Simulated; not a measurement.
System: Na₂S, space group Fm-3m (No. 225).

The given structure:
```yaml
crystal:
  lattice:
    - [0.00000, 3.25544, 3.25544]
    - [3.25544, 0.00000, 3.25544]
    - [3.25544, 3.25544, 0.00000]
  atoms:
    - { symbol: Na, position: [0.25000, 0.25000, 0.25000] }
    - { symbol: Na, position: [0.75000, 0.75000, 0.75000] }
    - { symbol: S, position: [0.00000, 0.00000, 0.00000] }
```

How it was computed, with an electronic-structure code: Born effective charges by linear response at the zone centre, in units of the proton charge, Cartesian axes of the given cell; DFT, PBE, plane waves, PAW. Level: PBE, no spin polarisation.

periodic directions 3; potentials PAW; wave cutoff 420 eV; k mesh 6×6×6.

Predict the mean Born effective charge of each atom. The cases: Na 1; Na 2; S.

The largest in size is that of S, −1.92 e, and the charges add up to 0.00 e. The charges are isotropic.

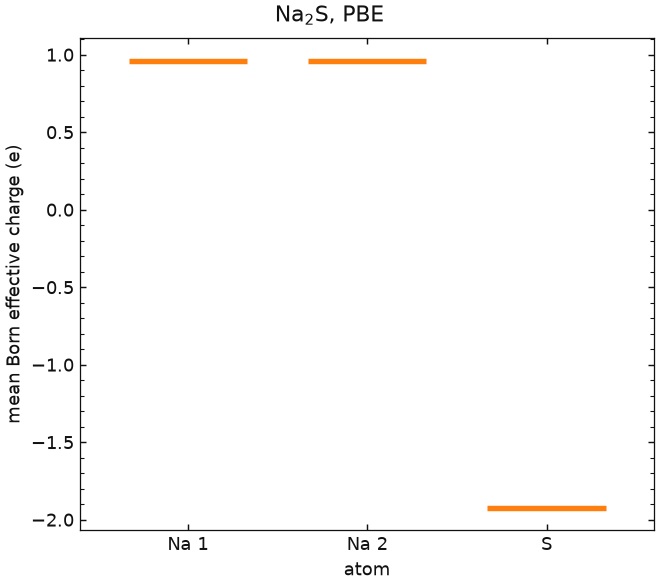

Time and hardware: the run behind this (3 atoms in its input) took 12 s of wall time on 2 threads of AMD EPYC 7R13 (Zen 3), with a peak memory of 0.59 GiB. The host was shared, so the time is rough. The program was a development build.
